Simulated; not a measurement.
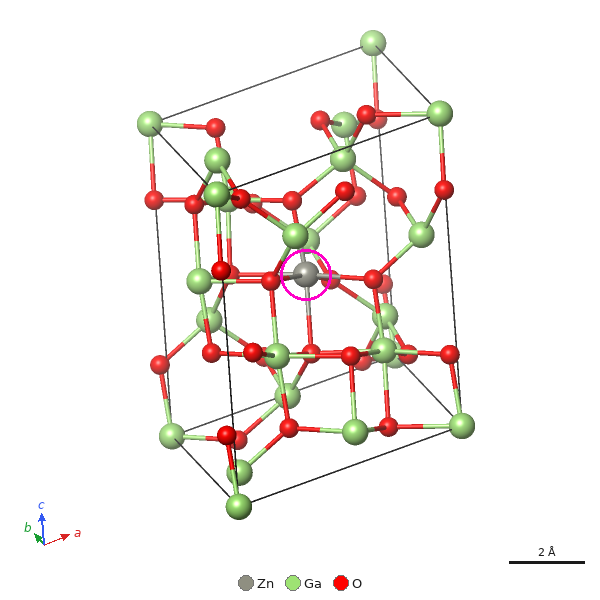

Ball-and-stick representation of a periodic structure, projected slightly off an axis. The frame is the supercell; atoms at its boundary are shown with their periodic copies. The host is Ga₂O₃, in a cell of 40 sites, and the cell is neutral. A ring marks the defect's site.

Which defect is modelled here, and what are its neighbours?

Answer. Zinc on a gallium site (a substitutional impurity). It is bonded to six O in a distorted octahedral arrangement at about 2.0 to 2.1 Å.

Computational set-up: DFT PBEsol, scalar-relativistic, plane waves, PAW, plane waves up to 420 eV, Brillouin-zone sampling on a 2×2×2 mesh, Gaussian smearing of 0.02 eV, collinear spins.

Does the defective cell carry a moment?

Answer. Yes, 1.0 μB in the cell.

The atoms were relaxed in the host's cell with DFT PBEsol, scalar-relativistic, plane waves, PAW.

The PBEsol relaxation behind this (40 atoms in its input) took 3.6 min of wall time on 8 threads of Arm Neoverse V1, with a peak memory of 3.6 GiB. The machine was shared, so the time is rough. The program was a development build.
